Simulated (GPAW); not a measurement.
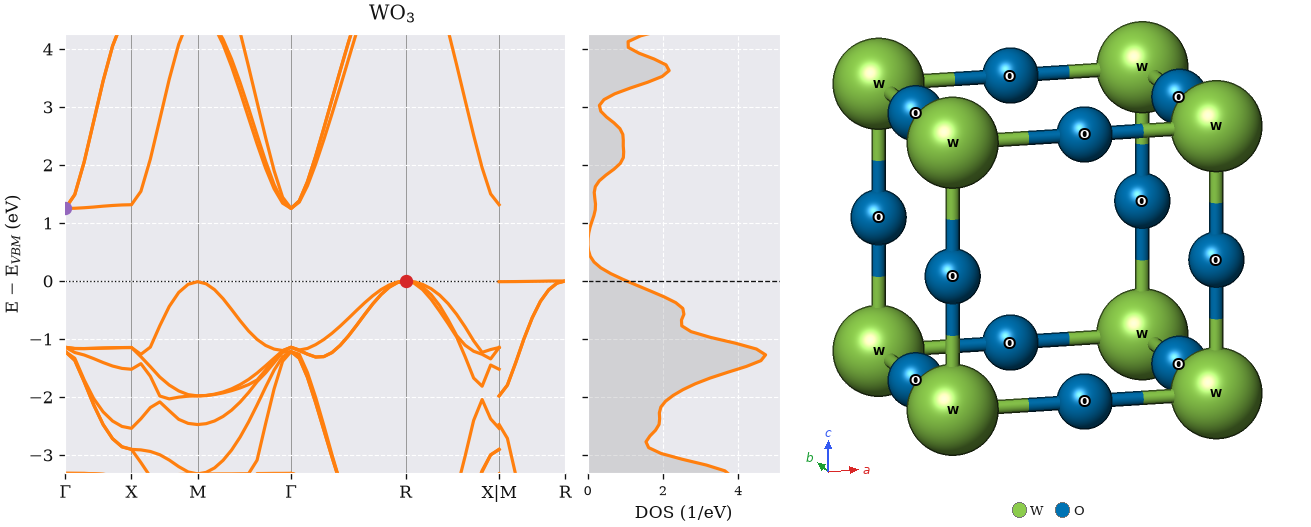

What does this figure show?

Band structure and density of states of WO₃, space group Pm-3m, 4 atoms in the cell (cubic a = 3.806 Å), beside the structure. Method: PBEsol, W d U = 6 eV, PAW data sets generated in the run's folder for this functional, no spin polarisation, no spin-orbit coupling, 7×7×7 k mesh, 800 eV cutoff, Fermi-Dirac smearing of 0.05 eV (GPAW 26.7.0). Energies are counted from the top of the valence band. The DOS curve is built from the levels of the k mesh with Gaussians 0.55 eV wide, which also blur the band edges; ripples of that width can come from the mesh.

The bands leave a gap. The gap along this path is 1.25 eV and indirect, from the valence-band top at R to the conduction-band bottom at Γ; the smallest direct gap is 2.39 eV, at Γ. At X the lowest conduction band lies only 0.06 eV higher. At M the top valence band lies only 0.01 eV lower. Three bands meet at the valence-band top at R: it is triply degenerate (spin aside). The direct gaps are 2.46 eV at X and 2.39 eV at Γ. Within the window shown, the tallest peak of the filled states lies 1.3 eV under the valence-band top, at about 4.7 states per eV and cell.

Spin-orbit coupling is left out, which matters for W. The usual form of WO3 is monoclinic.

Run time: the PBEsol+U band structure behind this (4 atoms in its input) took 72 s of wall time on one thread of Arm Neoverse V2. The host was shared with other jobs.
